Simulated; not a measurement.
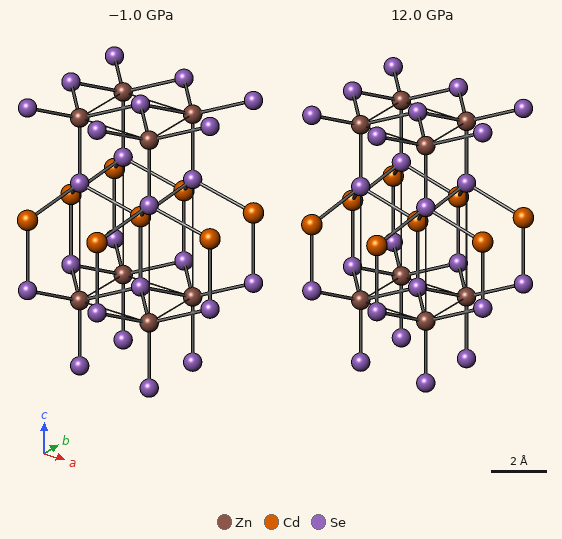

Solid ZnCdSe2 (set up in P3m1), relaxed (cell and atoms) at several target pressures. The picture shows the first and the last member. The picture is a ball-and-stick view of the cell of the calculation, seen slightly off an axis.

Computed with an electronic-structure code: DFT PBEsol, scalar-relativistic, plane waves, PAW. Set-up: plane-wave cutoff 420 eV; k-point mesh 12 × 12 × 6; occupations gaussian; smearing width 0.02 eV; no spin polarisation; cell and atoms relaxed; force threshold 0.008 eV/Å.

| pressure (GPa) | volume (Å³/atom) | a (Å) | c (Å) | band gap (eV) |
| --- | --- | --- | --- | --- |
| −1.0 | 25.622 | 4.152 | 6.866 | 0.62 |
| 0.0 | 25.160 | 4.125 | 6.830 | 0.66 |
| 1.0 | ? | ? | ? | ? |
| 4.0 | 23.638 | 4.030 | 6.723 | 0.79 |
| 12.0 | 21.593 | 3.888 | 6.596 | 0.96 |

> Fill in the missing row.

Murnaghan's form V = V₀(1 + B′P/B₀)^(−1/B′), with V₀ = 25.160 Å³ from the row at zero pressure, fits the other rows with B₀ = 56.4 GPa and B′ = 4.10 (largest miss 0.005 Å³). At 1.0 GPa it gives 25.160 × (1 + 4.10 × 1.0/56.4)^(−1/4.10) = 24.733 Å³ per atom. The calculation gives 24.719 Å³/atom (a = 4.098 Å, c = 6.800 Å). The estimate is 0.014 Å³/atom too high. For the gap a parabola through the rows −1.0, 0.0, 4.0 gives 0.70 eV, and the calculation 0.69 eV (semilocal gaps, lower than measured ones as a rule). From the first member to the last: Se–Zn 2.511 → 2.352 Å, Cd–Se 2.640 → 2.486 Å, Se–Zn 2.453 → 2.325 Å.

The whole series:

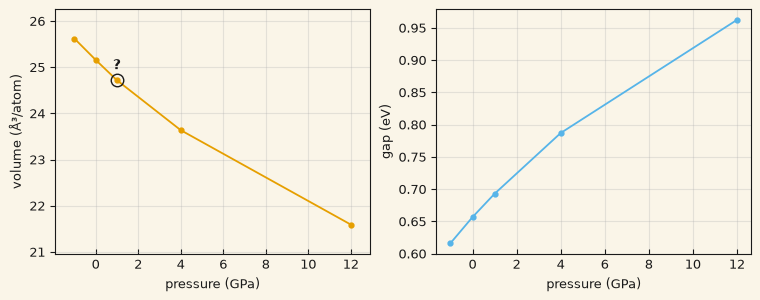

Cost: 5 of the runs behind this (inputs of 4 atoms) took 4 to 6.8 min of wall time each (median 5.1 min), on one thread of Arm Neoverse N1. Among them: PBEsol cell relaxation, 6.8 min. Launch command: `dft run input.yaml --threads 1 --pin off --max-ram 2560MiB --backend cpu --events-out ev --progress --plain --runs-dir out`. The hosts were shared, so the times are rough. The program was a development build.
